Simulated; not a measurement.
System: SiO2.

Input file:

```
crystal:
  lattice:
    - [-3.5951982869, 3.5951982869, 6.0626238898]
    - [3.5951982869, -3.5951982869, 6.0626238898]
    - [3.5951982869, 3.5951982869, -6.0626238898]
  atoms:
    - { symbol: Si, position: [0.0, 0.0, 0.0] }
    - { symbol: Si, position: [0.7878415122, 0.9937289942, 0.2058874819] }
    - { symbol: Si, position: [0.0062710058, 0.2121584878, 0.7941125181] }
    - { symbol: Si, position: [0.4180459697, 0.2121584878, 0.2058874819] }
    - { symbol: Si, position: [0.7878415122, 0.5819540303, 0.7941125181] }
    - { symbol: O, position: [0.2607671545, 0.0790064752, 0.1817606793] }
    - { symbol: O, position: [0.9209935248, 0.1027542041, 0.1817606793] }
    - { symbol: O, position: [0.9209935248, 0.7392328455, 0.8182393207] }
    - { symbol: O, position: [0.8972457959, 0.0790064752, 0.8182393207] }
    - { symbol: O, position: [0.7335628256, 0.7335628256, 0.0] }
    - { symbol: O, position: [0.2664371744, 0.2664371744, 0.0] }
    - { symbol: O, position: [0.5665608491, 0.0665608491, 0.1331216983] }
    - { symbol: O, position: [0.9334391509, 0.0665608491, 0.5] }
    - { symbol: O, position: [0.5665608491, 0.4334391509, 0.5] }
    - { symbol: O, position: [0.9334391509, 0.4334391509, 0.8668783017] }
kpoints:
  mp_grid: { grid: [4, 4, 4] }
  band_path:
    path:
      - [0.0, 0.0, 0.0]
      - [0.0, 0.0, 0.5]
      - [0.25, 0.25, 0.25]
      - [0.0, 0.5, 0.0]
      - [0.5, 0.5, -0.5]
      - [0.3379152979, 0.6620847021, -0.3379152979]
      - [-0.3379152979, 0.3379152979, 0.3379152979]
      - [-0.1758305957, 0.1758305957, 0.5]
      - [0.5, 0.5, -0.1758305957]
    npoints: 1
hamiltonian:
  xc: pbe0
scf:
  occupations: { method: fixed }
  n_extra_bands: 7
output:
  forces: true
  stress: true
  eigenvalues: true
  write_density: true
  write_potential: true
  elf: true
  volumetric_format: npy
```

Below, planes, directions and counts refer to the conventional cell (a = 7.19 Å, b = 7.19 Å, c = 12.13 Å, α = 90.00°, β = 90.00°, γ = 90.00°).

Space group I-4m2; a cell that goes back to a database of computed crystals (as listed there, or changed since), not necessarily the ambient phase; started from the database structure prototype, which need not be the ambient phase.

These are results of DFT, PBE0, plane waves, PAW, not measurements.

Question: Predict the valence pseudo-density and electron localisation function between the atoms.

Answer: Si–O (1.62 Å): the density is about 1.3 e/Å³ at the midpoint; the ELF peaks at about 0.85 between the atoms (a polar covalent bond).

Question: Does the calculation give a band gap?

Answer: It is gapped, with a Kohn–Sham gap of 8.2 eV on the k-point mesh (the band edges may lie off the mesh, which would make the gap smaller).

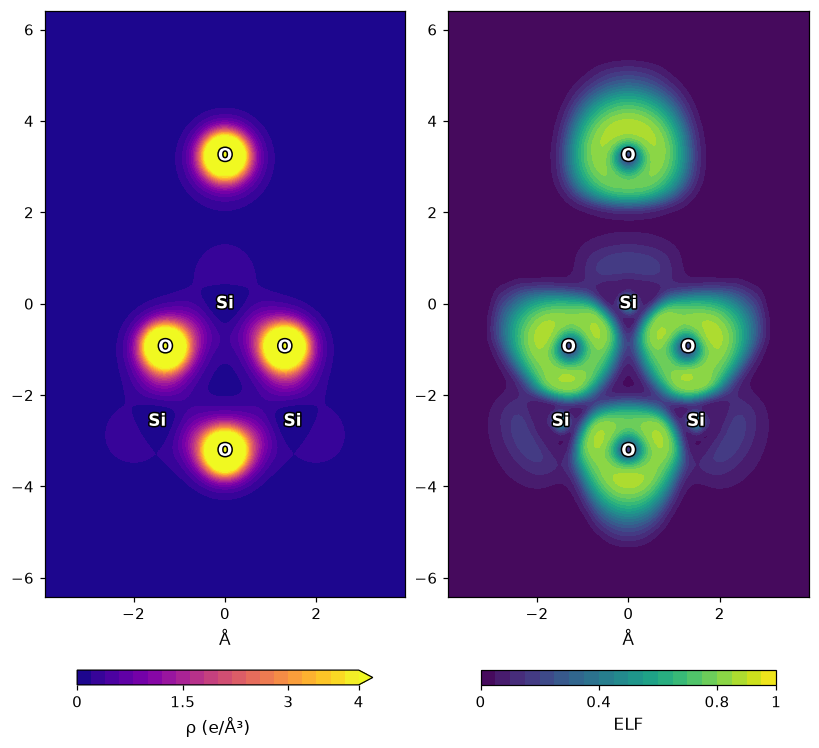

Computed valence pseudo-density and electron localisation function on the (010) plane of the conventional cell, in this order. 

Cost: the PBE0 single point behind this (15 atoms in its input) took 2 min (wall time) on one NVIDIA H100 GPU, with 2 threads of AMD EPYC 7R13 (Zen 3). The host was shared with other jobs. The program was a development build.
